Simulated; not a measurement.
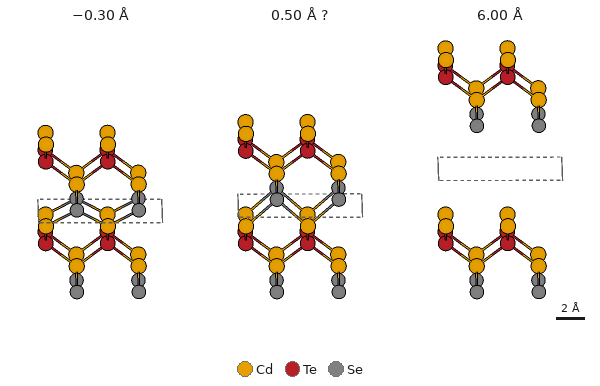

Energy scan for a crystal of Cd$_{2}$TeSe (P-4m2), in which the crystal is pulled apart rigidly along the normal of the (0 0 1) plane of the conventional cell, at a cut between a plane of Cd below and one of Se above, 1.49 Å apart. One cut stands in each cell, which starts 12.8 Å high; nothing is relaxed, and the dashed outline marks the cut. The picture is a ball-and-stick view of the layers on both sides of the cut, seen from the side, nearly along the cut plane.

Method: DFT PBE, scalar-relativistic, plane waves, PAW. Settings: plane-wave cutoff 420 eV; k-point mesh 7 × 7 × 3; occupations gaussian; smearing width 0.05 eV; no spin polarisation. Energies (free energies at the smearing named) are counted from the relaxed crystal.

```tsv
opening (Å)	ΔE per area (J/m²)
−0.30	0.120
−0.15	0.029
0.00	0.000
0.25	0.072
0.50	?
0.75	0.518
1.00	0.807
1.50	1.369
2.00	1.787
3.00	2.153
4.50	2.277
6.00	2.308
```

One row is withheld. What is its energy?

A straight line between the two neighbours gives 0.295 J/m². A cubic through the four nearest rows (0.00, 0.25, 0.75, 1.00) gives, with Lagrange weights, (−0.1667)(0.000) + (0.6667)(0.072) + (0.6667)(0.518) + (−0.1667)(0.807) = 0.259 J/m². The calculation gives 0.259 J/m², so the cubic is right to the digits shown and the straight line 0.036 J/m² too high, as the curve bends upwards here.

The whole profile:

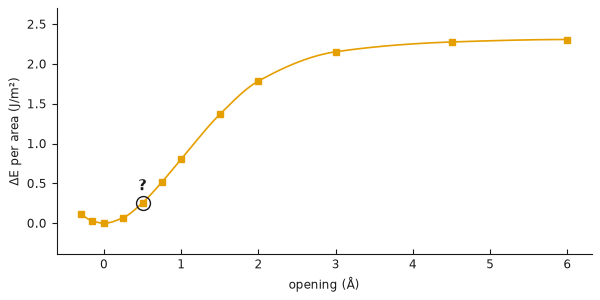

Run times: 12 of the runs behind this (PBE single point; inputs of 8 atoms) took 24 to 53 s of wall time each (median 26 s), on 2 threads of AMD EPYC 7B13 (Zen 3). Launch command: `dft run input.yaml --threads 2 --pin off --max-ram 5120MiB --backend cpu --events-out ev --progress --plain --runs-dir out`. The hosts were shared with other jobs. The program was a development build.
